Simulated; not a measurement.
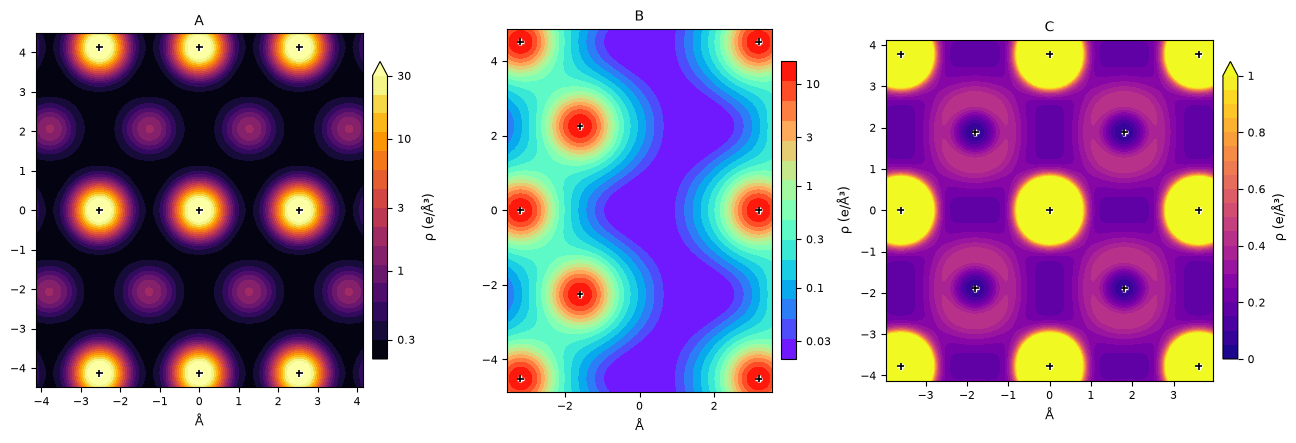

The valence charge density (pseudo) of 3 systems, each on a plane through atoms (crosses mark nuclei in the plane).

Method: Kohn-Sham DFT of a periodic cell, PBEsol, built-in PAW.

System 1: Sn, the (110) plane of the conventional cell. Space group Fd-3m; computed pressure about 4 GPa in this cell.

```
CELL_PARAMETERS angstrom
6.37929 0.00000 0.00000
0.00000 6.37929 0.00000
0.00000 0.00000 6.37929
ATOMIC_POSITIONS crystal
Sn 0.25000 0.25000 0.25000
Sn 0.75000 0.75000 0.25000
Sn 0.75000 0.25000 0.75000
Sn 0.25000 0.75000 0.75000
Sn 0.00000 0.00000 0.00000
Sn 0.50000 0.50000 0.00000
Sn 0.50000 0.00000 0.50000
Sn 0.00000 0.50000 0.50000
```

System 2: TiSi, the (010) plane of the conventional cell. Space group Cmmm; a cell that goes back to a database of computed crystals (as listed there, or changed since), not necessarily the ambient phase.

```cif
data_structure
_symmetry_space_group_name_H-M 'P 1'
_symmetry_Int_Tables_number 1
_cell_length_a 3.6080
_cell_length_b 4.2068
_cell_length_c 3.7784
_cell_angle_alpha 90.000
_cell_angle_beta 90.000
_cell_angle_gamma 90.000
_cell_volume 57.35
loop_
_atom_site_label
_atom_site_type_symbol
_atom_site_fract_x
_atom_site_fract_y
_atom_site_fract_z
_atom_site_occupancy
Ti1 Ti 0.00000 0.50000 0.00000 1
Ti2 Ti 0.50000 0.00000 0.00000 1
Si1 Si 0.00000 0.00000 0.50000 1
Si2 Si 0.50000 0.50000 0.50000 1
```

System 3: Cu, the (100) plane of the conventional cell. Space group P6₃/mmc; a cell that goes back to a database of computed crystals (as listed there, or changed since), not necessarily the ambient phase.

```xyz
4
Lattice="2.5308 0.0000 0.0000 -1.2654 2.1917 0.0000 0.0000 0.0000 8.2618" Properties=species:S:1:pos:R:3 pbc="T T T"
Cu    1.2654    0.7306    6.1964
Cu    0.0000    0.0000    4.1309
Cu    0.0000    1.4611    2.0655
Cu    0.0000    0.0000    0.0000
```

Question: Which map belongs to which system?

Answer: Panel A is system 3, Cu: the plane holds Cu. Cu–Cu (2.53 Å): ρ at the midpoint is about 0.28 e/Å³. Panel B is system 1, Sn: the plane holds Sn. Sn–Sn (2.76 Å): ρ is about 0.39 e/Å³ halfway. Panel C is system 2, TiSi: the plane holds Ti and Si. Ti–Si (2.61 Å): the density is about 0.3 e/Å³ at the midpoint.

Run times: 3 timed runs behind this (PBEsol single point; inputs of 2 to 4 atoms) took 1.9 to 4.9 s of wall time each, on one thread of Intel Xeon at 2.3 GHz. Launch command: `dft run input.yaml --threads 1 --pin off --max-ram 3584MiB --backend cpu --events-out ev --progress --plain --runs-dir out`. The hosts were shared, and the program was a development build.
